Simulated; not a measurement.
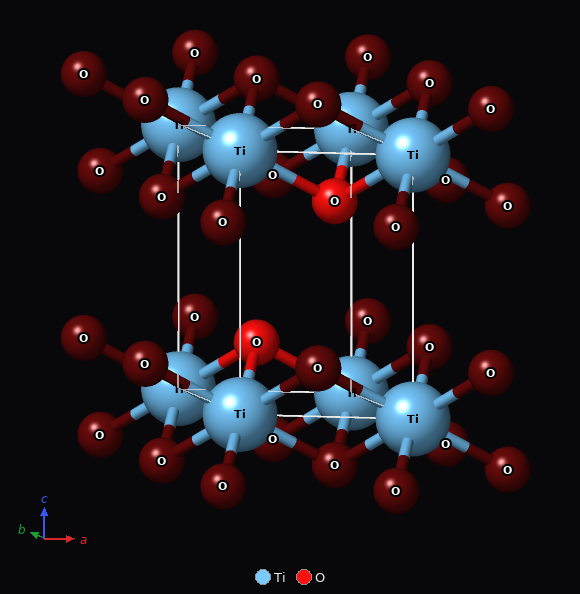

Drawn in the ball-and-stick manner and seen slightly off an axis. The conventional unit cell is drawn as a box. Neighbours across the faces are drawn wherever a bond reaches them, in fainter colours.

TiO2, space group P-3m1 (No. 164), a = 2.97 Å, b = 2.97 Å, c = 4.53 Å, α = 90.00°, β = 90.00°, γ = 120.00°.

Level of theory and settings: DFT PBE+D3(BJ), scalar-relativistic, plane waves, PAW, a cutoff energy of 420 eV, k-points about 0.27 Å⁻¹ apart, Gaussian smearing of 0.02 eV, no spin polarisation.

> Predict the gap.

A semiconductor at this level, with a gap of 2.51 eV.

> Under what pressure is the structure?

The computed pressure is 0.0 GPa, close to zero.

Source of the structure: a structure as deposited in the Crystallography Open Database, with elements exchanged, so it need not be a known form of the compound. Earlier steps of the study may have refined or changed the cell and positions. An electronic-structure calculation with the program was run on it.

Run time: the run behind this (3 atoms in its input, 2 SCF iterations) took 6.8 s (wall time) on one thread (processor not recorded). The program was a development build.
